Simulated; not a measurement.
Run report: MgSe, band-structure calculation

System: MgSe (Fm-3m, 2 atoms in the cell).
Method: DFT, PBE, plane waves, PAW, no spin polarisation.

The structure derives from an entry of the Crystallography Open Database. The geometry comes from this level: r2SCAN (a point of a series of strains). It belongs to a series of runs on one base structure; here: hydrostatic strain -5.6%.

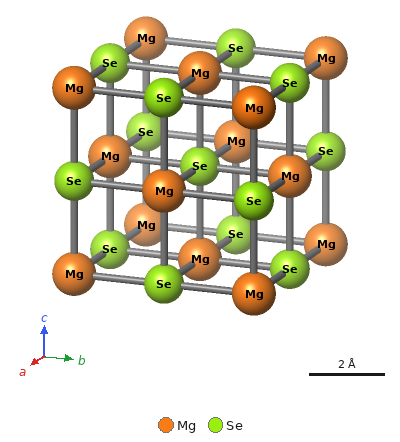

Fig. 1: The structure as given in the input (ball-and-stick view of the cell 4 times as large as that of the calculation, set on its symmetry axes, seen slightly off an axis).

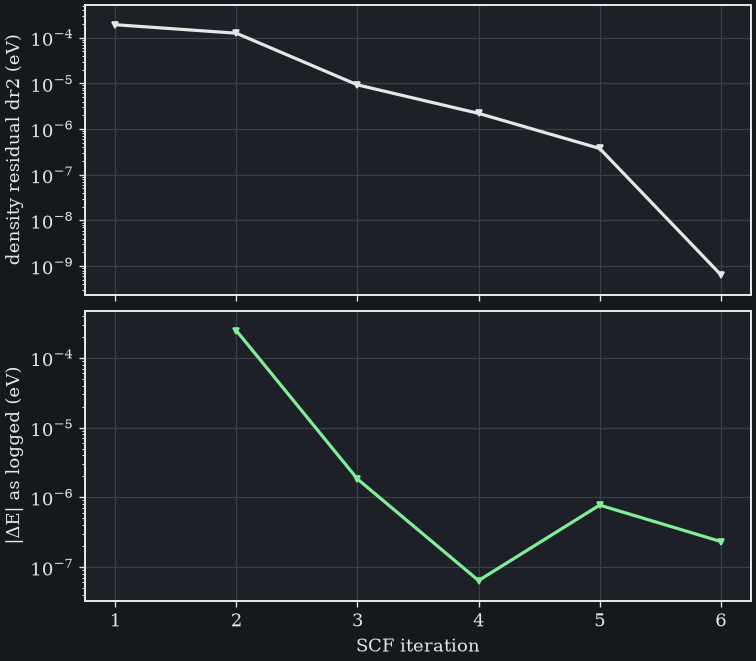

Fig. 2: Convergence of the self-consistent field: density residual dr2 and size of the energy change against the SCF iteration. The residual falls at every step.

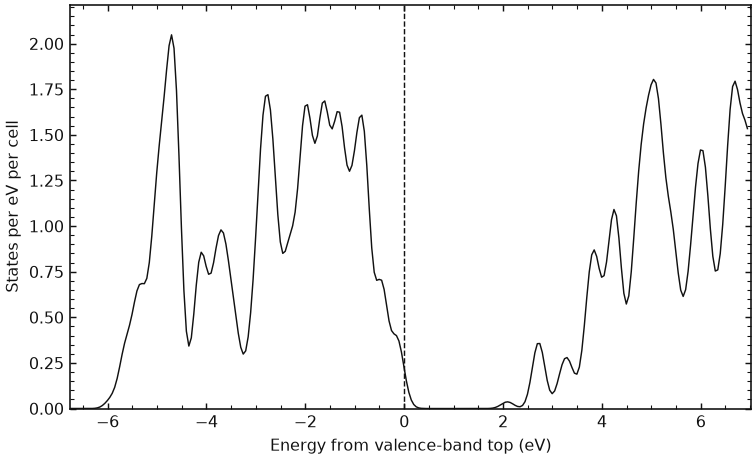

Fig. 3: Density of states (the curve is built from the levels of the k mesh with Gaussians 0.3 eV wide, which also blur the band edges), with energies from the valence-band top. There is a gap of 2.09 eV on the k-point mesh. Small ripples come from the finite k-point mesh.

These pictures come from the run below.

Input file:
```yaml
crystal:
  lattice:
    - [0.0, 2.5819496659, 2.5819496659]
    - [2.5819496659, 0.0, 2.5819496659]
    - [2.5819496659, 2.5819496659, 0.0]
  atoms:
    - { symbol: Mg, position: [0.0, 0.0, 0.0] }
    - { symbol: Se, position: [0.5, 0.5, 0.5] }
kpoints:
  mp_grid: { grid: [8, 8, 8] }
  band_path:
    path:
      - [0.0, 0.0, 0.0]
      - [0.5, 0.0, 0.5]
      - [0.625, 0.25, 0.625]
      - [0.375, 0.375, 0.75]
      - [0.5, 0.5, 0.5]
      - [0.5, 0.25, 0.75]
      - [0.0, 0.5, 0.5]
    npoints: 1
hamiltonian:
  xc: pbe
scf:
  occupations: { method: fermi_dirac, width: 0.02 }
  n_extra_bands: 4
output:
  forces: true
  stress: true
  eigenvalues: true
```

Command:
```bash
dft run input.yaml --threads 4 --pin off --max-ram 4608MiB --backend cpu --events-out ev --progress --plain --runs-dir out
```

The program's output:
```
scf.n_extra_bands = 4 over 13 filled bands (N_el = 26.0): the run solves 17 bands
Engine: dft, aarch64-unknown-linux-gnu
Pseudopotentials: kind: paw
Pseudopotential: Mg, paw, valence charge 10, recommended cutoff 420 eV (normal), Mg.paw
Pseudopotential: Se, paw, valence charge 16, recommended cutoff 420 eV (normal), Se.paw
Functional definition: PBE
  parameter kappa = 0.804
  parameter beta = 0.06672455060314922
  exchange = pbe_x(kappa = kappa, mu = beta*pi^2/3)
  correlation = pbe_c(beta = beta)
Crystal: 2 atoms, lattice volume = 34.425 Å³
Basis set: ecut = 420 eV, 645 PW (Γ), exchange–correlation on 50×50×50 points (8 copies of the dense FFT grid, shifted against one another)
Bands: 17, of which v1, the nominal top of the filled ones, is band 13 counted from 1 (12 counted from 0)
Symmetry: 48 space group operations
Space group: Fm-3m (ITA 225), of the structure as read, at distance tolerance 3.3e-5 Å
k-points: 29 of 512
Non-local potential: Mg, projectors of the file, l = 0: 3, l = 1: 2, l = 2: 1
Non-local potential: Se, projectors of the file, l = 0: 2, l = 1: 2, l = 2: 3, l = 3: 1
PAW form: soft (Blöchl's): semilocal exchange-correlation on the pseudo side does not see the compensation charge
PAW one-centre angular grid: Mg, 110 points (default); XC on 64 Gauss nodes
PAW one-centre angular grid: Se, 590 points (default); XC on 64 Gauss nodes
Initial density: superposition of atomic densities (neutral atoms: chi_scale 0, normalization atom), corrected by the library's trained network
Initial wavefunctions: pseudopotential atomic-orbital guess
Functional: x = pbe(κ = 0.804, μ = 0.2195149727645171), c = pbe(β = 0.06672455060314922)
SCF iter   1: F=—  HF=-7395.022557 eV  |F-HF|=—  |Δ(HF+E_count)|=         —  Δρ=9.70e-4  dr2=1.92e-4  ethr=1.77e-3  ⟨swp⟩=5.9  Hψ=2442  notcnv=0
preconditioner: auto → none  [insulator: Δε(μ)=2.080 eV  Ē_g=12.283 eV  σ=0.020 eV  W_gap=1.00  n_scr=14 (ndim 8)  ℏωp=17.9 eV  f_vac=0.000  D(μ)=0.00/eV (n_scr^D=0)  ε∞_Penn≈3.1]
SCF iter   2: F=—  HF=-7395.022804 eV  |F-HF|=—  |Δ(HF+E_count)|=   2.46e-4  Δρ=5.83e-4  dr2=1.25e-4  ethr=7.38e-7  ⟨swp⟩=2.7  Hψ=1140  notcnv=0
SCF iter   3: F=—  HF=-7395.022802 eV  |F-HF|=—  |Δ(HF+E_count)|=   1.83e-6  Δρ=2.22e-4  dr2=9.26e-6  ethr=4.80e-7  ⟨swp⟩=2.0  Hψ=844  notcnv=0
SCF iter   4: F=—  HF=-7395.022802 eV  |F-HF|=—  |Δ(HF+E_count)|=   6.39e-8  Δρ=8.86e-5  dr2=2.20e-6  ethr=3.56e-8  ⟨swp⟩=2.2  Hψ=849  notcnv=0
SCF iter   5: F=—  HF=-7395.022801 eV  |F-HF|=—  |Δ(HF+E_count)|=   7.72e-7  Δρ=3.22e-5  dr2=3.76e-7  ethr=8.45e-9  ⟨swp⟩=3.0  Hψ=866  notcnv=0
SCF iter   6: F=-7395.022801 eV  HF=-7395.022801 eV  |F-HF|=1.06e-9  |Δ(HF+E_count)|=   2.32e-7  Δρ=1.87e-6  dr2=6.50e-10  ethr=3.85e-10  ⟨swp⟩=5.8  Hψ=2256  notcnv=0
SCF 1 converged in 6 iterations: F = -7395.022801 eV  dr2 = 6.50e-10
  greatest PAW one-centre occupation: 1.000 electrons in one spin orbital (limit 2), on the Mg atom at site 0 (counted from 0), in its partial waves of l = 0
NSCF: frozen V_eff on 7 k-points
SCF converged after 6 iterations
Free energy (F): -7395.022801 eV
Harris-Foulkes:  -7395.022801 eV  (|F-HF|=1.06e-9)
Internal energy: -7395.022801 eV  (E = F + TS)
E sigma→0 (E₀):  -7395.022801 eV
Fermi energy:    11.109797 eV
--- Per-component energies (eV) ---
  E_band       = -645.613794
  E_kinetic    = 201.602363
  E_local      = -3588.434015  (includes V_loc(G=0)·N_el)
  E_nonlocal   = -502.095330
  E_hartree    = 1594.949085
  E_xc         = -137.008523
  E_vxc        = -140.690441  (∫ρ·V_xc dr)
  E_paw        = -2202.109038  (= ΣΔE_a)
  E_vpaw       = 194.107544  (= ΣTr[D̂ρ^β])
  E_aug_tail   = -0.000554  (compensation charges beyond the density's cutoff)
  E_ewald      = -2761.926788
  E_smearing   = -0.000000  (= −TS)
  E_closure    = 0.000000  (closes the sum)
  Σ components = -7395.022801   (vs F -7395.022801, Δ=0.00e0)
--- Forces (eV/Å), atoms counted from 1 ---
  atom   1  Mg    -0.00000000    -0.00000000    -0.00000000
  atom   2  Se    -0.00000000     0.00000000     0.00000000
  max |Σ_I F_I| component: 1.59e-30 eV/Å
--- Stress (GPa, compression-positive) ---
       17.495442       0.000000      -0.000000
       -0.000000      17.495442       0.000000
       -0.000000      -0.000000      17.495442
  P = ⅓ Tr σ = 17.4954 GPa (174.954 kbar)
--- Band table (eV; the first three rows and the last of 29) ---
  k-point 0: bands = ["-65.0838", "-36.3472", "-36.3472", "-36.3374", "-36.3374", "-36.3374", "-31.8370", "-31.8370", "-31.8370", "-3.9051", "10.0661", "10.0661", "10.0661", "13.8991", "17.3861", "17.3861", "17.3861"]
  k-point 1: bands = ["-65.0837", "-36.3472", "-36.3472", "-36.3374", "-36.3373", "-36.3373", "-31.8382", "-31.8370", "-31.8370", "-3.7303", "8.7237", "9.9227", "9.9227", "14.7398", "17.2479", "17.7052", "17.7052"]
  k-point 2: bands = ["-65.0836", "-36.3474", "-36.3474", "-36.3373", "-36.3370", "-36.3370", "-31.8411", "-31.8370", "-31.8370", "-3.2515", "6.5835", "9.6194", "9.6194", "14.6849", "17.3511", "17.3511", "18.8430"]
  k-point 28: bands = ["-65.0833", "-36.3473", "-36.3472", "-36.3369", "-36.3369", "-36.3359", "-31.8421", "-31.8421", "-31.8394", "-1.8340", "5.9552", "5.9552", "6.9858", "15.2567", "17.6717", "17.8405", "17.8405"]
```

File bands.tsv:
```
# k_distance	band_0	band_1	band_2	band_3	band_4	band_5	band_6	band_7	band_8	band_9	band_10	band_11	band_12	band_13	band_14	band_15	band_16
# fermi_ev = 11.109797
# lock_threshold_ev = 1e-6
# [0, 0, 0] at k_distance = 0.000000
# [0.5, 0, 0.5] at k_distance = 1.216752
# [0.625, 0.25, 0.625] at k_distance = 1.646939
# [0.375, 0.375, 0.75] at k_distance = 2.392044
# [0.5, 0.5, 0.5] at k_distance = 3.137150
# [0.5, 0.25, 0.75] at k_distance = 3.997523
# [0, 0.5, 0.5] at k_distance = 5.357894
# levels_relative_to = fermi_ev
# free_energy_ev = -7395.022801
# largest_residual_norms_ev = 5.087e-4 4.771e-4 6.683e-4 4.915e-4 8.762e-4 1.110e-3 6.696e-4 5.615e-4 7.672e-4 1.538e-3 1.210e-3 1.368e-3 9.103e-4 4.941e-4 6.535e-4 1.034e-3 1.733e-3
0.000000	-76.193586	-47.456951	-47.456951	-47.447243	-47.447243	-47.447243	-42.946806	-42.946806	-42.946806	-15.014941	-1.043707	-1.043707	-1.043707	2.789283	6.276256	6.276256	6.276256
1.216752	-76.193059	-47.457371	-47.456273	-47.447715	-47.445704	-47.445704	-42.954010	-42.949818	-42.949818	-13.003971	-6.257723	-3.261627	-3.261627	1.043559	2.376935	12.296809	12.373994
1.646939	-76.193069	-47.457270	-47.456815	-47.447206	-47.446070	-47.445919	-42.952779	-42.951342	-42.948611	-13.001318	-5.691153	-5.094962	-2.861130	2.158427	5.430958	8.654892	9.723454
2.392044	-76.193069	-47.457270	-47.456815	-47.447206	-47.446070	-47.445919	-42.952779	-42.951342	-42.948611	-13.001318	-5.691153	-5.094962	-2.861130	2.158427	5.430958	8.654892	9.723454
3.137150	-76.193190	-47.457539	-47.457539	-47.446918	-47.446417	-47.446417	-42.954951	-42.946752	-42.946752	-13.451548	-6.960513	-1.846632	-1.846632	2.979218	5.252982	5.252982	8.714166
3.997523	-76.193058	-47.457094	-47.456976	-47.446722	-47.446722	-47.445704	-42.951886	-42.951886	-42.949241	-12.943769	-5.154583	-5.154583	-4.124034	4.146878	6.561889	6.730745	6.730745
5.357894	-76.193059	-47.457371	-47.456273	-47.447715	-47.445704	-47.445704	-42.954010	-42.949818	-42.949818	-13.003971	-6.257723	-3.261627	-3.261627	1.043559	2.376935	12.296809	12.373994
```

Summary:

- outcome: converged
- space group (tolerance 0.01 Å): Fm-3m (225)
- electrons treated: 26
- free energy: −7395.0228 eV
- Fermi energy: 11.110 eV
- gap on the k-point mesh: 2.09 eV
- pressure: 17.50 GPa
- largest force (length of the vector): under 0.001 eV/Å
- hardware: 4 threads of Arm Neoverse V2, 24 GiB of memory available, shared host
- wall time: 0.54 s (CPU time 1.5 s)
- peak memory: 0.29 GiB

Notes:

The cell is under a pressure of 17.5 GPa at this level, so it is not at its volume of zero pressure.
